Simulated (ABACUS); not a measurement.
## GaAs: band-structure run

System: GaAs (F-43m, 2 atoms in the cell).
Method: Kohn-Sham DFT of a periodic cell, BLYP, SG15 ONCV 1.2 PBE, no spin polarisation (ABACUS 3.10.1).

The structure derives from an entry of the Crystallography Open Database. It belongs to a series of runs on one base structure; here: bands on the converged density.

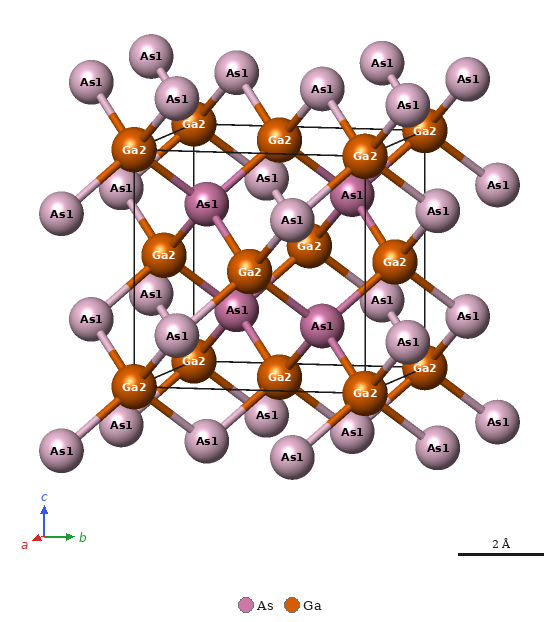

**Figure 1.** The structure as given in the input (ball-and-stick view of the cell 4 times as large as that of the calculation, set on its symmetry axes, seen slightly off an axis; neighbours outside the cell are drawn fainter; atoms are numbered from 1 in the order of the input). Near neighbours in the crystal (not all of them lie inside the picture): As has 4 Ga at 2.45 Å; Ga has 4 As at 2.45 Å.

Input file:
```
INPUT_PARAMETERS
suffix              GaAs
calculation         nscf
basis_type          pw
pseudo_dir          ./
symmetry            -1
dft_functional      GGA_X_B88+GGA_C_LYP
ecutwfc             84.0
pseudo_rcut         10
nspin               1
nbands              19
ks_solver           dav
smearing_method     fd
smearing_sigma      0.00367493
scf_thr             1e-08
scf_nmax            100
mixing_type         broyden
mixing_beta         0.7
init_chg            file
pw_diag_thr         1e-07
out_band            1
kpar                4
```

File STRU:
```
ATOMIC_SPECIES
As 74.9216 As_ONCV_PBE-1.2.upf
Ga 69.7230 Ga_ONCV_PBE-1.2.upf

LATTICE_CONSTANT
1.8897261246

LATTICE_VECTORS
0.0000000000 2.8268500000 2.8268500000
2.8268500000 0.0000000000 2.8268500000
2.8268500000 2.8268500000 0.0000000000

ATOMIC_POSITIONS
Cartesian

As
0.0
1
4.2402750000 4.2402750000 4.2402750000 1 1 1

Ga
0.0
1
0.0000000000 0.0000000000 0.0000000000 1 1 1
```

File KPT:
```
K_POINTS
12
Line
0.00000000 0.00000000 0.00000000 10 // G
0.50000000 0.00000000 0.50000000 10 // X
0.50000000 0.25000000 0.75000000 10 // W
0.37500000 0.37500000 0.75000000 10 // K
0.00000000 0.00000000 0.00000000 10 // G
0.50000000 0.50000000 0.50000000 10 // L
0.62500000 0.25000000 0.62500000 10 // U
0.50000000 0.25000000 0.75000000 10 // W
0.50000000 0.50000000 0.50000000 10 // L
0.37500000 0.37500000 0.75000000 1 // K
0.62500000 0.25000000 0.62500000 10 // U
0.50000000 0.00000000 0.50000000 1 // X
```

Run on 4 threads of Intel Xeon @ 2.90GHz (Ice Lake), 16 GiB of memory available, shared host.

Launched with:
```bash
OMP_NUM_THREADS=1 mpirun -np 4 abacus > log
```

What the program printed:
```
ABACUS v3.10.1

               Atomic-orbital Based Ab-initio Computation at UStc

 ------------------------------------------------------------------------------------

 READING GENERAL INFORMATION
                           global_out_dir = OUT.GaAs/
                           global_in_card = INPUT
                               pseudo_dir = ./
                              orbital_dir =
                                    DSIZE = 4
                                    GSIZE = 1

 READING UNITCELL INFORMATION
                                    ntype = 2
                  lattice constant (Bohr) = 1.88973
              lattice constant (Angstrom) = 1

 READING ATOM TYPE 1
                               atom label = As
                      L=0, number of zeta = 1
                      L=1, number of zeta = 1
                      L=2, number of zeta = 1
             number of atom for this type = 1

 READING ATOM TYPE 2
                               atom label = Ga
                      L=0, number of zeta = 1
                      L=1, number of zeta = 1
                      L=2, number of zeta = 1
             number of atom for this type = 1

                        TOTAL ATOM NUMBER = 2
CARTESIAN COORDINATES ( UNIT =       1.889726124600 Bohr ).
    atom                   x                   y                   z     mag                  vx                  vy                  vz
tauc_As1            4.2402750000        4.2402750000        4.2402750000  0.0000        0.0000000000        0.0000000000        0.0000000000
tauc_Ga1            0.0000000000        0.0000000000        0.0000000000  0.0000        0.0000000000        0.0000000000        0.0000000000

                          Volume (Bohr^3) = 304.884
                             Volume (A^3) = 45.1791

 Lattice vectors: (Cartesian coordinate: in unit of a_0)
                   +0            +2.82685            +2.82685
             +2.82685                  +0            +2.82685
             +2.82685            +2.82685                  +0
 Reciprocal vectors: (Cartesian coordinate: in unit of 2 pi/a_0)
            -0.176875           +0.176875           +0.176875
            +0.176875           -0.176875           +0.176875
            +0.176875           +0.176875           -0.176875
 The esolver type has been set to : ksdft_pw

                PAO radial cut off (Bohr) = 10

 Read in pseudopotential file is As_ONCV_PBE-1.2.upf
                     pseudopotential type = NC
          exchange-correlation functional = PBE
                 nonlocal core correction = 0
                        valence electrons = 5
                                     lmax = 2
                           number of zeta = 0
                     number of projectors = 6
                           L of projector = 0
                           L of projector = 0
                           L of projector = 1
                           L of projector = 1
                           L of projector = 2
                           L of projector = 2
 XC functional updated to : GGA_X_B88+GGA_C_LYP
          exchange-correlation functional = GGA_X_B88+GGA_C_LYP
                PAO radial cut off (Bohr) = 10

 Read in pseudopotential file is Ga_ONCV_PBE-1.2.upf
                     pseudopotential type = NC
          exchange-correlation functional = PBE
                 nonlocal core correction = 0
                        valence electrons = 13
                                     lmax = 2
                           number of zeta = 0
                     number of projectors = 6
                           L of projector = 0
                           L of projector = 0
                           L of projector = 1
                           L of projector = 1
                           L of projector = 2
                           L of projector = 2
 XC functional updated to : GGA_X_B88+GGA_C_LYP
          exchange-correlation functional = GGA_X_B88+GGA_C_LYP
     initial pseudo atomic orbital number = 0

 SETUP THE ELECTRONS NUMBER
            electron number of element As = 5
      total electron number of element As = 5
            electron number of element Ga = 13
      total electron number of element Ga = 13
            AUTOSET number of electrons:  = 18
                           occupied bands = 9
                                   NBANDS = 19
                                   NLOCAL = 18

%%%%%%%%%%%%%%%%%%%%%%%%%%%%%%%%%%%%%%%%%%%%%%%%%%%%%%%%%%%%%%%%%%%%%%%%%%%%%%%%%%%%%%%%%%%%%%%%%%%%%%%%%%
 Warning: the number of valence electrons in pseudopotential > 3 for Ga: [Ar] 3d10 4s2 4p1
 Pseudopotentials with additional electrons can yield (more) accurate outcomes, but may be less efficient.
 If you're confident that your chosen pseudopotential is appropriate, you can safely ignore this warning.
%%%%%%%%%%%%%%%%%%%%%%%%%%%%%%%%%%%%%%%%%%%%%%%%%%%%%%%%%%%%%%%%%%%%%%%%%%%%%%%%%%%%%%%%%%%%%%%%%%%%%%%%%%

 SETUP THE PLANE WAVE BASIS
 energy cutoff for charge/potential (unit:Ry) = 336
            fft grid for charge/potential = [ 45, 45, 45 ]
                        fft grid division = [ 1, 1, 1 ]
        big fft grid for charge/potential = [ 45, 45, 45 ]
                                     nbxx = 91125
                                     nrxx = 91125

 SETUP PLANE WAVES FOR CHARGE/POTENTIAL
                    number of plane waves = 31775
                         number of sticks = 1333

 PARALLEL PW FOR CHARGE/POTENTIAL
     PROC   COLUMNS(POT)             PW
        1           1333          31775
 --------------- sum -------------------
        1           1333          31775
                            number of |g| = 326
                                  max |g| = 30.3776
                                  min |g| = 0

----------- Double Check Mixing Parameters Begin ------------
mixing_type: broyden
mixing_beta: 0.7
mixing_gg0: 1
mixing_gg0_min: 0.1
mixing_ndim: 8
----------- Double Check Mixing Parameters End ------------

 SETUP K-POINTS
                                    nspin = 1
                                   nkstot = 102
K-POINTS DIRECT COORDINATES
 KPOINTS    DIRECT_X    DIRECT_Y    DIRECT_Z  WEIGHT
       1  0.00000000  0.00000000  0.00000000  1.0000
       2  0.05000000  0.00000000  0.05000000  1.0000
       3  0.10000000  0.00000000  0.10000000  1.0000
       4  0.15000000  0.00000000  0.15000000  1.0000
       5  0.20000000  0.00000000  0.20000000  1.0000
       6  0.25000000  0.00000000  0.25000000  1.0000
       7  0.30000000  0.00000000  0.30000000  1.0000
       8  0.35000000  0.00000000  0.35000000  1.0000
       9  0.40000000  0.00000000  0.40000000  1.0000
      10  0.45000000  0.00000000  0.45000000  1.0000
      11  0.50000000  0.00000000  0.50000000  1.0000
      12  0.50000000  0.02500000  0.52500000  1.0000
      13  0.50000000  0.05000000  0.55000000  1.0000
      14  0.50000000  0.07500000  0.57500000  1.0000
      15  0.50000000  0.10000000  0.60000000  1.0000
      16  0.50000000  0.12500000  0.62500000  1.0000
      17  0.50000000  0.15000000  0.65000000  1.0000
      18  0.50000000  0.17500000  0.67500000  1.0000
      19  0.50000000  0.20000000  0.70000000  1.0000
      20  0.50000000  0.22500000  0.72500000  1.0000
      21  0.50000000  0.25000000  0.75000000  1.0000
      22  0.48750000  0.26250000  0.75000000  1.0000
      23  0.47500000  0.27500000  0.75000000  1.0000
      24  0.46250000  0.28750000  0.75000000  1.0000
      25  0.45000000  0.30000000  0.75000000  1.0000
      26  0.43750000  0.31250000  0.75000000  1.0000
      27  0.42500000  0.32500000  0.75000000  1.0000
      28  0.41250000  0.33750000  0.75000000  1.0000
      29  0.40000000  0.35000000  0.75000000  1.0000
      30  0.38750000  0.36250000  0.75000000  1.0000
[... 72 further k points ...]

           k-point number in this process = 26
       minimum distributed K point number = 25

[... K-POINTS CARTESIAN COORDINATES: 26 rows ...]

[... K-POINTS DIRECT COORDINATES: 26 rows ...]

 SETUP PLANE WAVES FOR WAVE FUNCTIONS
     energy cutoff for wavefunc (unit:Ry) = 84
              fft grid for wave functions = [ 45, 45, 45 ]
                    number of plane waves = 4909
                         number of sticks = 379

 PARALLEL PW FOR WAVE FUNCTIONS
     PROC   COLUMNS(POT)             PW
        1            379           4909
 --------------- sum -------------------
        1            379           4909

 SETUP NONLOCAL PSEUDOPOTENTIALS IN PLANE WAVE BASIS
 As non-local projectors:
 projector 1 L=0
 projector 2 L=0
 projector 3 L=1
 projector 4 L=1
 projector 5 L=2
 projector 6 L=2
 Ga non-local projectors:
 projector 1 L=0
 projector 2 L=0
 projector 3 L=1
 projector 4 L=1
 projector 5 L=2
 projector 6 L=2
      TOTAL NUMBER OF NONLOCAL PROJECTORS = 36

 Init Non-Local PseudoPotential table :
 Init Non-Local-Pseudopotential done.

                                     npwx = 3988

 -------------------------------------------
 NONSELF-CONSISTENT
 -------------------------------------------
                                 init_chg = file
 try to read charge from file
 Read in the charge density: OUT.GaAs//GaAs-CHARGE-DENSITY.restart

 PW ALGORITHM --------------- ION=   1  ELEC=   1--------------------------------
 k(1/102) Iter steps (avg)=12 threshold=1e-07
 k(2/102) Iter steps (avg)=12 threshold=1e-07
 k(3/102) Iter steps (avg)=12 threshold=1e-07
 k(4/102) Iter steps (avg)=12 threshold=1e-07
 k(5/102) Iter steps (avg)=12 threshold=1e-07
 k(6/102) Iter steps (avg)=13 threshold=1e-07
 k(7/102) Iter steps (avg)=14 threshold=1e-07
 k(8/102) Iter steps (avg)=18 threshold=1e-07
 k(9/102) Iter steps (avg)=18 threshold=1e-07
 k(10/102) Iter steps (avg)=15 threshold=1e-07
 k(11/102) Iter steps (avg)=14 threshold=1e-07
 k(12/102) Iter steps (avg)=14 threshold=1e-07
 k(13/102) Iter steps (avg)=15 threshold=1e-07
 k(14/102) Iter steps (avg)=15 threshold=1e-07
 k(15/102) Iter steps (avg)=17 threshold=1e-07
 k(16/102) Iter steps (avg)=19 threshold=1e-07
 k(17/102) Iter steps (avg)=21 threshold=1e-07
 k(18/102) Iter steps (avg)=20 threshold=1e-07
 k(19/102) Iter steps (avg)=21 threshold=1e-07
 k(20/102) Iter steps (avg)=24 threshold=1e-07
 k(21/102) Iter steps (avg)=22 threshold=1e-07
 k(22/102) Iter steps (avg)=18 threshold=1e-07
 k(23/102) Iter steps (avg)=18 threshold=1e-07
 k(24/102) Iter steps (avg)=16 threshold=1e-07
 k(25/102) Iter steps (avg)=16 threshold=1e-07
 k(26/102) Iter steps (avg)=16 threshold=1e-07
[... levels at 26 k points of this process ...]

 Density error is 0.00000000000
                          Error Threshold = 1.00000000000e-07
----------------------------------------------------------
     Energy           Rydberg                 eV
----------------------------------------------------------
 E_KohnSham     -143.8665127276      -1957.4043244852
 E_KS(sigma->0) -143.8664982173      -1957.4041270623
 E_Harris       -143.8665127276      -1957.4043244852
 E_band         -4.0130207805        -54.5999488070
 E_one_elec     -82.8395643659       -1127.0900952135
 E_Hartree      53.0945102791        722.3878723149
 E_xc           -21.1113142971       -287.2341667095
 E_Ewald        -93.0101153231       -1265.4675400312
 E_entropy(-TS) -0.0000290206        -0.0003948459
 E_descf        0.0000000000         0.0000000000
 E_exx          0.0000000000         0.0000000000
 E_Fermi        0.5760254085         7.8372277484
----------------------------------------------------------

 charge density convergence is achieved
 final etot is -1957.4043245 eV
 EFERMI = 7.8372277484 eV

 STATE ENERGY(eV) AND OCCUPATIONS    NSPIN == 1
 1/26 kpoint (Cartesian) = 0.0000 0.0000 0.0000 (3839 pws)
       1       -7.33369      0.0196078
       2       -7.33369      0.0196078
       3       -7.33369      0.0196078
       4       -7.25391      0.0196078
       5       -7.25391      0.0196078
       6       -5.08152      0.0196078
       7        7.56457      0.0195242
       8        7.56457      0.0195242
       9        7.56457      0.0195242
      10        8.03989    0.000334674
      11        11.3706    3.99589e-33
      12        11.3706    3.99589e-33
      13        11.3706    3.99589e-33
      14        15.4286    2.26202e-68
      15        17.9099        0.00000
      16        17.9099        0.00000
      17        19.4032        0.00000
      18        19.4032        0.00000
      19        19.4032        0.00000

 2/26 kpoint (Cartesian) = 0.0000 0.017688 0.0000 (3923 pws)
       1       -7.33723      0.0196078
       2       -7.33271      0.0196078
       3       -7.33271      0.0196078
       4       -7.25441      0.0196078
       5       -7.25369      0.0196078
       6       -5.04257      0.0196078
       7        6.87362      0.0196078
       8        7.43971      0.0196009
       9        7.43971      0.0196009
      10        8.71950    4.25746e-10
      11        11.2420    5.23448e-32
      12        11.5441    1.24320e-34
      13        11.5441    1.24320e-34
      14        15.6514    2.62803e-70
      15        17.3065    1.10537e-84
      16        17.9508        0.00000
      17        19.4887        0.00000
      18        19.4887        0.00000
      19        19.8659        0.00000

 3/26 kpoint (Cartesian) = 0.0000 0.035375 0.0000 (3931 pws)
       1       -7.34679      0.0196078
       2       -7.32946      0.0196078
       3       -7.32946      0.0196078
       4       -7.25575      0.0196078
       5       -7.25281      0.0196078
       6       -4.92688      0.0196078
       7        5.99951      0.0196078
       8        7.12400      0.0196078
       9        7.12400      0.0196078
      10        9.52861    3.99246e-17
      11        10.9421    2.10886e-29
      12        12.0051    1.23360e-38
      13        12.0051    1.23360e-38
      14        16.1545    1.12035e-74
      15        16.4420    3.57057e-77
      16        18.0737        0.00000
      17        19.7455        0.00000
      18        19.7455        0.00000
      19        20.4760        0.00000

 4/26 kpoint (Cartesian) = 0.0000 0.053063 0.0000 (3939 pws)
       1       -7.36067      0.0196078
       2       -7.32436      0.0196078
       3       -7.32436      0.0196078
       4       -7.25801      0.0196078
       5       -7.25144      0.0196078
       6       -4.73779      0.0196078
       7        5.13261      0.0196078
       8        6.72109      0.0196078
       9        6.72109      0.0196078
      10        10.0838    6.00701e-22
      11        10.7176    1.87738e-27
      12        12.6475    3.24060e-44
      13        12.6475    3.24060e-44
      14        15.5012    5.30065e-69
      15        17.1276    3.95769e-83
      16        18.2781        0.00000
      17        20.1748        0.00000
      18        20.1748        0.00000
      19        21.0098        0.00000

 5/26 kpoint (Cartesian) = 0.0000 0.070750 0.0000 (3951 pws)
       1       -7.37677      0.0196078
       2       -7.31786      0.0196078
       3       -7.31786      0.0196078
       4       -7.26118      0.0196078
       5       -7.24971      0.0196078
       6       -4.48066      0.0196078
       7        4.28619      0.0196078
       8        6.30476      0.0196078
       9        6.30476      0.0196078
      10        9.96454    6.52824e-21
      11        10.9097    4.03080e-29
      12        13.3949    1.04455e-50
      13        13.3949    1.04455e-50
      14        15.0744    2.70106e-65
      15        18.1189        0.00000
      16        18.5637        0.00000
      17        20.7769        0.00000
      18        20.7769        0.00000
      19        21.5751        0.00000

 6/26 kpoint (Cartesian) = 0.0000 0.088438 0.0000 (3976 pws)
       1       -7.39319      0.0196078
       2       -7.31057      0.0196078
       3       -7.31057      0.0196078
       4       -7.26494      0.0196078
       5       -7.24782      0.0196078
       6       -4.16335      0.0196078
       7        3.46840      0.0196078
       8        5.91641      0.0196078
       9        5.91641      0.0196078
      10        9.66722    2.49652e-18
      11        10.9148    3.64243e-29
      12        14.2025    1.01031e-57
      13        14.2025    1.01031e-57
      14        15.1960    2.36868e-66
      15        18.9291        0.00000
      16        19.1881        0.00000
      17        21.5501        0.00000
      18        21.5501        0.00000
      19        22.2428        0.00000

[... levels at 20 further k points ...]

 --------------------------------------------
 !FINAL_ETOT_IS -1957.404324485240 eV
 --------------------------------------------

 Output bands in file: OUT.GaAs/BANDS_1.dat
```

Key numbers:

```csv
quantity,value
outcome,converged
space group (tolerance 0.01 Å),F-43m (216)
electrons treated,18
Fermi energy of the self-consistent step,7.830 eV
gap on the band path,0.48 eV
wall time,16 s (CPU time 66 s)
peak memory,0.44 GiB
```
